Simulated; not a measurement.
Input file:

```
crystal:
  lattice:
    - [1.7700339788, -6.7777529027, 0.0]
    - [1.7700339788, 6.7777529027, 0.0]
    - [0.0, 0.0, 3.5763348322]
  atoms:
    - { symbol: Ti, position: [0.8968274841, 0.1031725159, 0.75] }
    - { symbol: Ti, position: [0.1031725159, 0.8968274841, 0.25] }
    - { symbol: Si, position: [0.5583048681, 0.4416951319, 0.75] }
    - { symbol: Si, position: [0.4416951319, 0.5583048681, 0.25] }
    - { symbol: Si, position: [0.249811484, 0.750188516, 0.75] }
    - { symbol: Si, position: [0.750188516, 0.249811484, 0.25] }
basis:
  ecutwfc: 500
kpoints:
  mp_grid: { grid: [10, 10, 10] }
hamiltonian:
  xc: r2scan
scf:
  occupations: { method: gaussian, width: 0.1 }
output:
  forces: true
  stress: true
  eigenvalues: true
  write_density: true
  write_potential: true
  elf: true
  volumetric_format: npy
relax:
  adjacent_minimum: "off"
  f_tol: 0.008
  max_steps: 50
  cell: { stress_tol: 0.08, p_target: -1.0 }
```

Command:

```sh
dft run input.yaml --threads 1 --pin off --max-ram 2560MiB --backend cpu --events-out ev --progress --plain --runs-dir out
```

Below, planes, directions and counts refer to the conventional cell (a = 3.54 Å, b = 13.57 Å, c = 3.57 Å, α = 90.00°, β = 90.00°, γ = 90.00°).

The fields are those of the run's last geometry, not of the input's.

Space group Cmcm; a cell that goes back to a database of computed crystals (as listed there, or changed since), not necessarily the ambient phase; computed without spin polarisation.

All numbers below come from DFT r2SCAN, scalar-relativistic, plane waves, PAW.

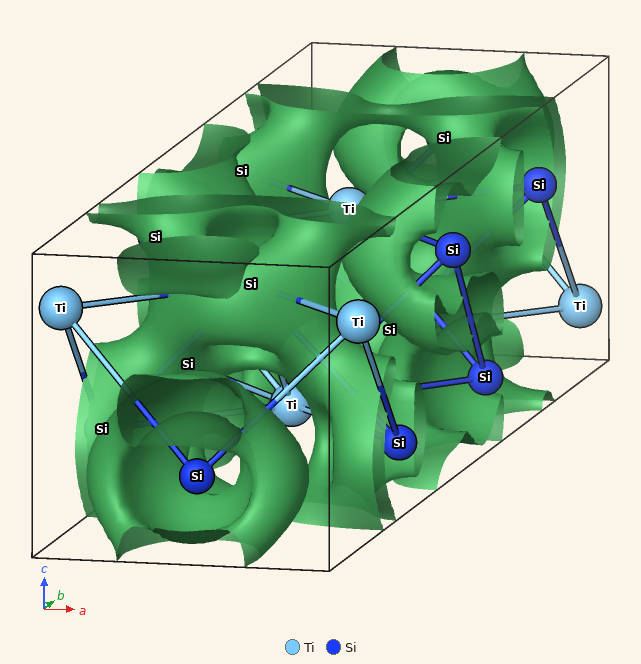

TiSi2. Isosurface of the electron localisation function at 0.65 (green), seen slightly off an axis. Only the valence region is drawn (cores and ρ < 0.01 e/Å³ removed). Sticks mark near contacts.

Core electrons are frozen (PAW), and the valence fields are smoothed inside the atomic spheres.

> What do the ELF domains correspond to?

The surface consists of channels that run through the cell in one direction and sheets that run through the cell in two directions, counted in one cell of 12 atoms. Regions shared between cells count once. Profiles from the grid: Si–Si (2.38 Å): the ELF peaks at about 0.75 between the atoms. Ti–Si (2.59 Å): the ELF peaks at about 0.75 in the valence shell of Si, 0.9 Å from its nucleus, and is about 0.45 at the midpoint.

Timing: the run behind this (6 atoms in its input) took 3.4 min of wall time on one thread of Intel Xeon Platinum 8488C (Sapphire Rapids), with a peak memory of 1.1 GiB. The host was shared, so the time is rough. The program was a development build.
